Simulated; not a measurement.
System: BN, space group R3m (No. 160).

Starting cell:
```yaml
crystal:
  lattice:
    - [2.49422, 0.00154, -0.22289]
    - [-1.23848, 2.16503, 0.22286]
    - [-0.93432, -0.90562, 3.55297]
  atoms:
    - { symbol: B, position: [0.99088, 0.99134, 0.99361] }
    - { symbol: N, position: [0.65727, 0.32454, 0.99319] }
```

Method: mode Grüneisen parameters, minus d ln(frequency) over d ln(volume), from cells at 0.98 and 1.02 times the rest volume with shape and atoms relaxed, modes matched by rank; plane waves with PAW datasets, Γ-centred k mesh. Level: PBEsol, no spin polarisation.

wave cutoff 420 eV; k mesh 12×12×12; occupations fixed; phonon method linear response; q mesh 1×1×1.

Describe the result: the mode Grüneisen parameters against frequency.

They run from −0.20 to 0.04; 1 of the 3 modes have negative values and soften under compression.

```
     at  frequency (cm⁻¹)      γ
(0 0 0)             756.3  -0.20
(0 0 0)            1362.8   0.04
(0 0 0)            1362.8   0.04
```

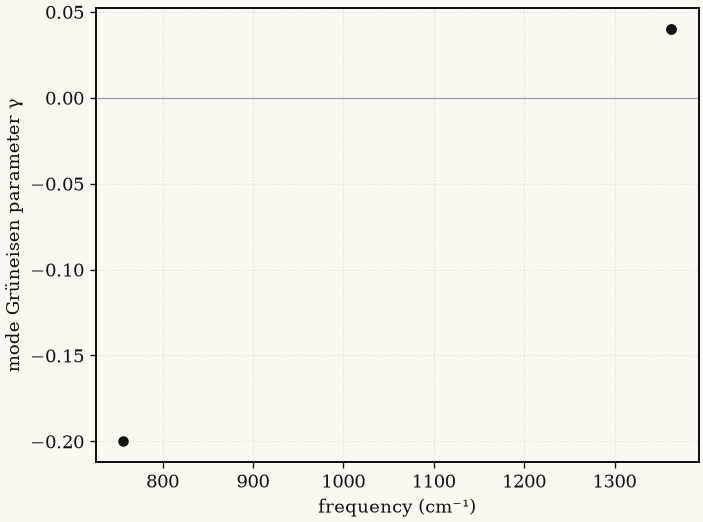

Keep in mind: structure snapped to symmetry; symmetry narrowed by fft grid.

Cost: 6 timed runs behind this needed 28 s to 5 min of wall time each (median 47 s), on one thread of Arm Neoverse N1 or Intel Xeon 6975P-C (Granite Rapids). The hosts were shared with other jobs. The program was a development build.
